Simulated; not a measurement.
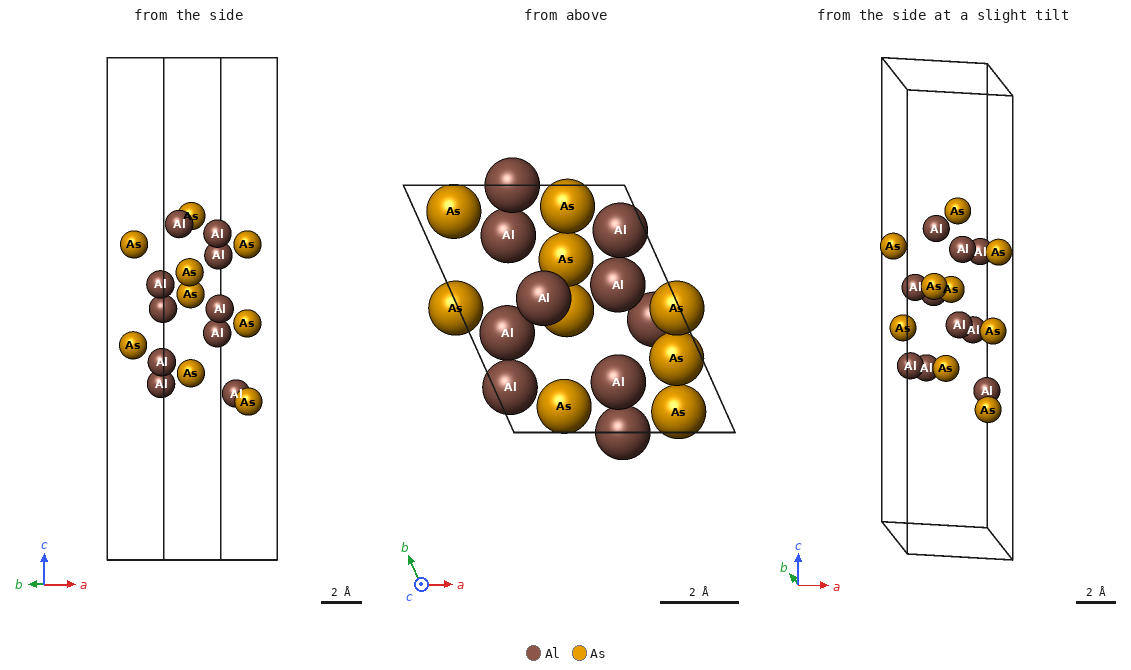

A spheres-only picture of a periodic slab, seen from the side, from above and from the side at a slight tilt. The surface normal points up in side views; the box is the simulation cell.

The cell holds 9 Al, 8 As. The slab was cut from bulk AlAs (F-43m).

What height do the atoms span?

About 9 Å from the lowest to the highest atom, with about 16 Å of vacuum to the next image.

Give the Miller indices of the face.

(2 1 0).

The initial geometry was a structure based on an entry of the Crystallography Open Database, from which, or from its relaxed cell, a slab was cut. The atoms were relaxed in a fixed cell with the program, DFT PBEsol, scalar-relativistic, plane waves, PAW.

Time and hardware: the PBEsol relaxation behind this (17 atoms in its input) needed 14 min of wall time on 2 threads of Arm Neoverse V1, with a peak memory of 1.8 GiB. The host was shared with other jobs. The program was a development build.
